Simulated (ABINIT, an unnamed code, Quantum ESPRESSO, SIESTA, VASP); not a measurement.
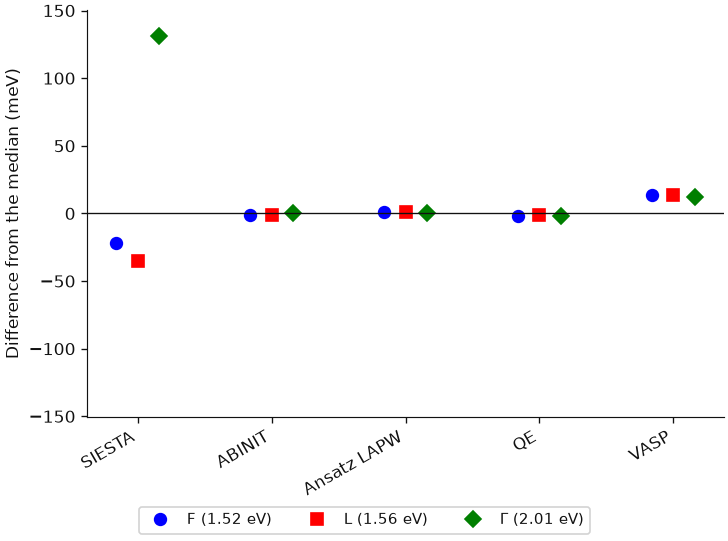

Lowest conduction level at each named k point, counted from the valence-band top at Z, for MoS₂, space group R3m (No. 160), 3 atoms in the primitive cell; a = 3.160 Å, c = 18.450 Å (hexagonal axes). Five programs ran PBEsol (no spin polarisation, no spin-orbit coupling) on the same cell and 10×10×10 k mesh. The plot shows each result less the median of the plane-wave and all-electron runs, which the legend gives. In reduced coordinates of the cell that was run, F is (0.5, 0.5, 0), L is (0.5, 0, 0) and Z is (0.5, 0.5, 0.5). The smallest gap over all k points computed is less than these values: 0.91 eV in Quantum ESPRESSO, from the valence top at Z to the conduction bottom at (0, 0.2, −0.2) in reduced coordinates.

How well do the programs agree?

The plane-wave and all-electron programs (Quantum ESPRESSO, VASP, unnamed-code LAPW and ABINIT) agree within 17 meV at these points. SIESTA departs by up to +131 meV (at Γ).

```
         program          kind  valence electrons  F (eV)  L (eV)  Γ (eV)
          SIESTA   local basis                 26   1.496   1.529   2.141
          ABINIT   plane waves                 26   1.517   1.563   2.010
    unnamed LAPW  all-electron                  –   1.519   1.565   2.010
Quantum ESPRESSO   plane waves                 26   1.516   1.563   2.008
            VASP   plane waves                 26   1.532   1.578   2.022
```

Settings. PseudoDojo 0.4 standard (PBEsol files), Fermi-Dirac smearing of 0.05 eV (SIESTA 5.4.2). PseudoDojo NC SR PBEsol v0.4.1 standard, 1088 eV cutoff, Fermi-Dirac smearing of 0.05 eV (ABINIT). all-electron LAPW, Fermi-Dirac smearing of 0.05 eV (unnamed code). GBRV 1.5 PBEsol, 612 eV cutoff, Fermi-Dirac smearing of 0.05 eV (Quantum ESPRESSO). VASP PAW PBE potentials, release 64 (Mo_sv, S), 520 eV cutoff, Fermi-Dirac smearing of 0.05 eV (VASP 6.6.1).

Spin-orbit coupling is left out, which matters for Mo. LDA, GGA and most meta-GGA functionals understate gaps. VASP: the PAW data sets were made with another functional. SIESTA: the basis of atomic orbitals isn't converged, which shifts gaps and empty levels.

Time and hardware:

|  | Quantum ESPRESSO | VASP | unnamed code | ABINIT | SIESTA |
| --- | --- | --- | --- | --- | --- |
| wall time | – | – | 50 s | – | – |
| run on | 2 cores (one MPI rank each) | 1 core | 2 threads | 1 thread | 1 thread |
| processor | Arm Neoverse V2 | AMD EPYC 9R45 (Zen 5) | AMD EPYC 7R43 (Zen 3) | Arm Neoverse V2 | Arm Neoverse V1 |
| launch command | `OMP_NUM_THREADS=1 mpirun -n 2 pw.x -nk 2 -in pw.in > pw.out` | `mpirun -np 1 vasp_std > vasp.out` | `dft run input.yaml --threads 2 --pin off --max-ram 8192MiB --backend cpu --events-out ev --progress --plain --runs-dir out` | `abinit run.abi > log 2>&1` | `siesta < MoS2.fdf > MoS2.out 2>&1` |

Each run was timed once on a host shared with other jobs, which can slow it. A run may also have computed things that aren't shown. The unnamed code was a development build. Quantum ESPRESSO was version 7.5.
